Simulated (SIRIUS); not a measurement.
**Energy of TiRh along an even scaling of the cell**

System: TiRh (Pm-3m, 2 atoms in the cell).
Method: Kohn-Sham DFT of a periodic cell, PBE, dojo-sr-pbe-0.4.1-standard, no spin polarisation (SIRIUS 7.10.0).

The 7 runs differ only in the geometry, by an even scaling of the cell at fixed fractional positions. The structure derives from a Materials Project entry.

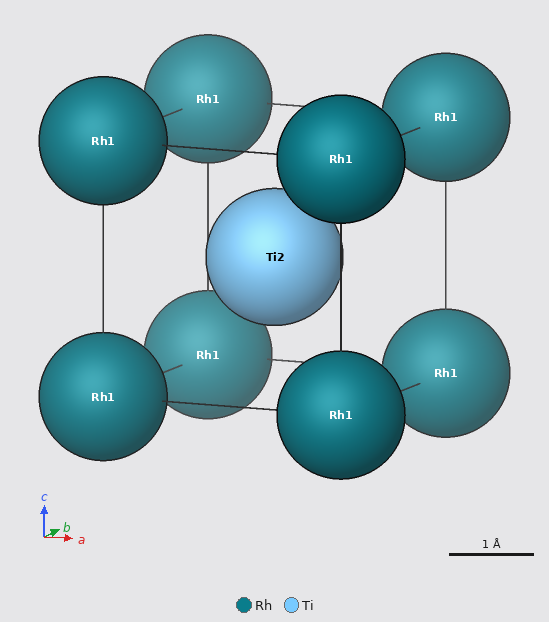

Figure 1. The structure of run 4 (spheres-only view of the cell of the calculation, seen slightly off an axis; atoms are numbered from 1 in the order of the input).

## Input of run 4
```
{
  "control": {
    "processing_unit": "cpu",
    "verbosity": 2,
    "num_bands_to_print": 23,
    "print_forces": true,
    "print_stress": true
  },
  "parameters": {
    "electronic_structure_method": "pseudopotential",
    "xc_functionals": ["XC_GGA_X_PBE", "XC_GGA_C_PBE"],
    "gk_cutoff": 9.4,
    "pw_cutoff": 18.8,
    "ngridk": [9, 9, 9],
    "shiftk": [0, 0, 0],
    "smearing": "fermi_dirac",
    "smearing_width": 0.0018374661,
    "num_bands": 23,
    "num_mag_dims": 0,
    "num_dft_iter": 100,
    "energy_tol": 1e-08,
    "density_tol": 1e-06
  },
  "iterative_solver": {
    "type": "davidson",
    "min_tolerance": 1e-10
  },
  "mixer": {
    "type": "anderson",
    "beta": 0.7,
    "max_history": 8
  },
  "settings": {
    "tol_ne": 1e-10
  },
  "unit_cell": {
    "lattice_vectors": [
      [1.0, 0.0, 0.0],
      [0.0, 1.0, 0.0],
      [0.0, 0.0, 1.0]
    ],
    "lattice_vectors_scale": 5.8868786029,
    "atom_coordinate_units": "lattice",
    "atom_types": ["Rh", "Ti"],
    "atom_files": {
      "Rh": "Rh.json",
      "Ti": "Ti.json"
    },
    "atoms": {
      "Rh": [
        [0.0, 0.0, 0.0]
      ],
      "Ti": [
        [0.5, 0.5, 0.5]
      ]
    }
  }
}
```

Command:
```bash
upf_to_json Rh.upf
upf_to_json Ti.upf
OMP_NUM_THREADS=1 sirius.scf --input=sirius.json --output=out.json --task=0
```

Lattice vectors (Å) and fractional positions of run 4:
```
   3.115202    0.000000    0.000000
   0.000000    3.115202    0.000000
   0.000000    0.000000    3.115202
Rh  0.000000  0.000000  0.000000
Ti  0.500000  0.500000  0.500000
```

Run 5 has the same physical settings and fractional positions; its lattice vectors (Å) are:
```
   3.135833    0.000000    0.000000
   0.000000    3.135833    0.000000
   0.000000    0.000000    3.135833
```

## Results, with one run withheld

```csv
run,volume per atom (Å³),"free energy per atom, from the lowest run given (meV)",pressure (GPa)
1,14.209,31.32,12.37
2,14.511,12.51,7.53
3,14.813,2.37,3.18
4,15.116,0.00,−0.72
5,15.418,?,?
6,15.720,15.46,−7.35
7,16.023,31.91,−10.15
```

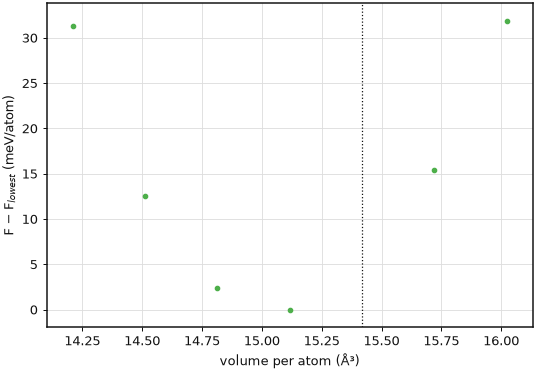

Figure 2. Free energy per atom of the runs given; the dotted line marks run 5.

Fit the runs given and predict run 5.

A cubic polynomial in V^(−2/3) (the Birch–Murnaghan form), fitted to the 6 runs given, misses them by at most 0.01 meV per atom. With x = V^(−2/3) − 0.16410 Å⁻², it reads F = −0.091432 + 198.08 x + 7.3767e+05 x² + 1.2014e+06 x³ (meV per atom). At run 5 it gives 4.62 meV per atom, and the run itself gives 4.60. The slope of the fit gives a pressure −dF/dV of −4.16 GPa there, and the run prints −4.22 GPa. The two needn't agree exactly: the fit is approximate, and the printed stress carries an error of its own. The fit has its minimum at 15.062 Å³ per atom, where V d²F/dV² gives 187 GPa: the bulk modulus at this level, since symmetry fixes the shape and the positions.

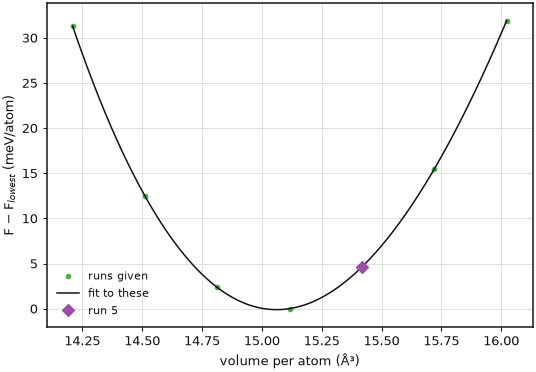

Figure 3. The fit and the withheld run.

## Some lines of the output (run 5)
```
[...]
[find] Free energy (E-TS)             :    -176.69715202 (Ha),    -353.39430403 (Ry)
[find] Efermi                         :       0.66388087
[find] Total energy                   :    -176.69606821 (Ha),    -353.39213643 (Ry)
[find] Free energy (E-TS)             :    -176.69715207 (Ha),    -353.39430414 (Ry)
[find] Efermi                         :       0.66387324
[find] Total energy                   :    -176.69606823 (Ha),    -353.39213645 (Ry)
[find] Efermi                         :       0.66387039
[find] Total energy                   :    -176.69606826 (Ha),    -353.39213653 (Ry)
[find] Efermi                         :       0.66387125
[find] Total energy                   :    -176.69606827 (Ha),    -353.39213654 (Ry)
[find] Efermi                         :       0.66387151
[find] Efermi                         :       0.66387150
[find] Efermi                         :       0.66387146
[find] Efermi                         :       0.66387145
```

Timing: 7 timed runs behind this (PBE single point; inputs of 2 atoms) needed 66 to 74 s of wall time each (median 72 s), on one thread of Arm Neoverse V1. The hosts were shared with other jobs.
